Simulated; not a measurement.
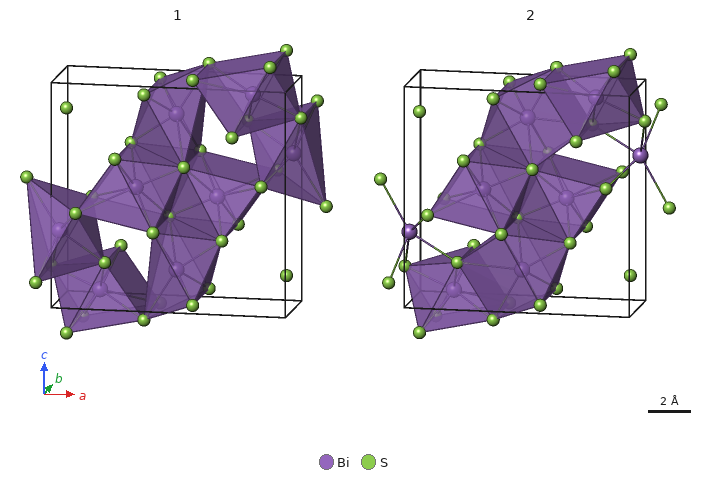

Two geometries of a crystal of Bi₂S₃ (built on the database structure type), drawn at one scale. One is the start of a relaxation, the other its converged end. Style: polyhedral. Shown: the cell of the calculation, slightly off an axis.

Theory: DFT, PBE-D3(BJ), plane waves, PAW. (plane-wave cutoff 420 eV; k-point mesh 2 × 6 × 2; occupations fermi dirac; smearing width 0.02 eV; no spin polarisation; cell and atoms relaxed; force threshold 0.005 eV/Å)

Question: Which geometry has the lower energy?

Answer: Structure 2 is the relaxed one. The largest moves relative to the cell, 0.13 Å, are those of Bi atoms. By element the largest moves are Bi 0.13 Å, S 0.10 Å. The drawn cell changes as follows: a 11.594 → 11.147 Å (−3.9 %), b 3.998 → 3.978 Å (−0.5 %), c 11.161 → 10.961 Å (−1.8 %); the volume changes by −6.0 %. Among the contacts that change: Bi–S 3.564 → 3.212 Å, Bi–S 3.407 → 3.229 Å, Bi–S 3.033 → 2.923 Å, Bi–S 3.072 → 2.988 Å. Bond angles that change, for instance: S–Bi–S 156.1° → 150.2°, S–Bi–S 84.2° → 80.3°, S–Bi–S 118.4° → 121.5°. The space group stays Pnma (No. 62). The energy falls by 11.3 meV per atom in 6 accepted moves (8 points after the start). Largest force component: 0.14 eV/Å at the start, 0.0034 eV/Å at the end. Pressure: −1.04 GPa at the start and 0.00 GPa at the end. The line search rejected the trial step at point 1 of the run, counted from 0. The SCF was repeated once at an unchanged geometry on a basis and grid sized afresh for the cell, which shifted the energy by 0.2 meV per atom at most.

The PBE-D3(BJ) relaxation behind this (20 atoms in its input) took 36 s of wall time on one NVIDIA H100 GPU, with 2 threads of AMD EPYC 7R13 (Zen 3). The host was shared, and the program was a development build.
